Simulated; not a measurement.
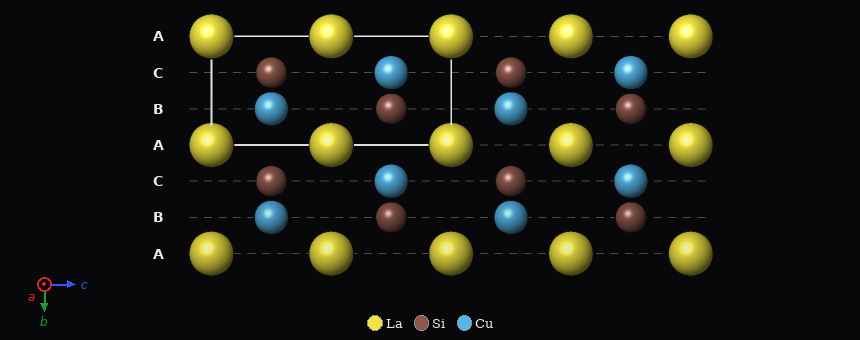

The picture looks along a close-packed row of the hexagonal mesh; c points to the right. The dashed lines mark the three columns A (0, 0), B (1/3, 2/3) and C (2/3, 1/3). The sequence starts with the first layer at or above the cell's origin.

The compound is LaCuSi, taken as a calculation's input that goes back to an entry of the Crystallography Open Database (an earlier step may have relaxed or displaced it).

### Give the sequence of layers in one repeat, with element and column.

La(A) – Cu(B)+Si(C) – La(A) – Si(B)+Cu(C) (four layers in 8.15 Å).

### How are the Si layers alone stacked?

Si layers alone: CB, the hexagonal close-packed type.

### Which positions between or in the Si layers do the other atoms fill?

La: two octahedral sites; Cu: two in-plane triangular sites in each hexagonal cell.

The calculation behind this (6 atoms in its input) took 2.7 min of wall time on 2 threads (processor not recorded). The program was a development build.
